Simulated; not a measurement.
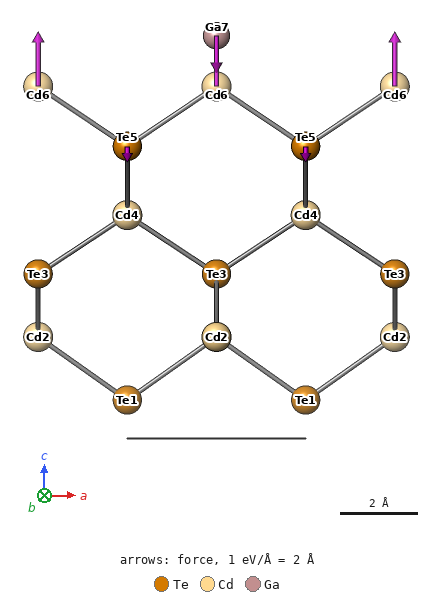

Starting geometry of a slab of composition Cd3GaTe3 (cut from the F-43m phase) with the computed forces as purple arrows. Style: ball-and-stick. Shown: the cell of the calculation, outlined in the plane, without the vacuum, along the b axis.

Case: Ga put at a bridge Cd-Cd site. The slab is the (1 0 0) face of CdTe with Ga on it. 3 atoms are held fixed.

These are results of an electronic-structure code, DFT r2SCAN, scalar-relativistic, plane waves, PAW, not measurements. Set-up: plane-wave cutoff 500 eV; k-point mesh 6 × 6 × 1; occupations gaussian; smearing width 0.05 eV; collinear spin; dipole correction; atoms relaxed in a fixed cell; force threshold 0.03 eV/Å; at most 70 steps.

### Is this structure relaxed? If not, where do the atoms go?

It isn't relaxed: the largest force vector, on Cd6, is 0.72 eV/Å. The final displacements follow the starting forces only in part (cosine between the two patterns 0.80). The atom that moves furthest is Ga7 (0.26 Å along the normal (−c)). Largest moves by element: Ga 0.26 Å, Cd 0.10 Å. Te stays in place. The cell stays as it was. Among the contacts that change: Cd6–Ga7 2.667 → 2.506 Å, Te5–Cd6 2.791 → 2.850 Å. Among the angles between lasting bonds that change: Te5–Cd6–Te5 112.3° → 108.8°, Cd6–Te5–Cd6 112.3° → 108.8°. Over 3 geometry steps the energy falls by 0.110 eV per cell of the calculation. The largest force component left free by the constraints goes from 0.72 to 0.012 eV/Å.

Limits of the set-up: the periodic images lie only 4.6 Å apart, so the values are limited by the cell's size.

Cost: the r2SCAN relaxation behind this (7 atoms in its input) took 9.2 min of wall time on 4 threads of Arm Neoverse V1, with a peak memory of 3.3 GiB. The command was `dft run input.yaml --threads 4 --pin off --max-ram 10240MiB --backend cpu --events-out ev --progress --plain --runs-dir out`. The host was shared, and the program was a development build.
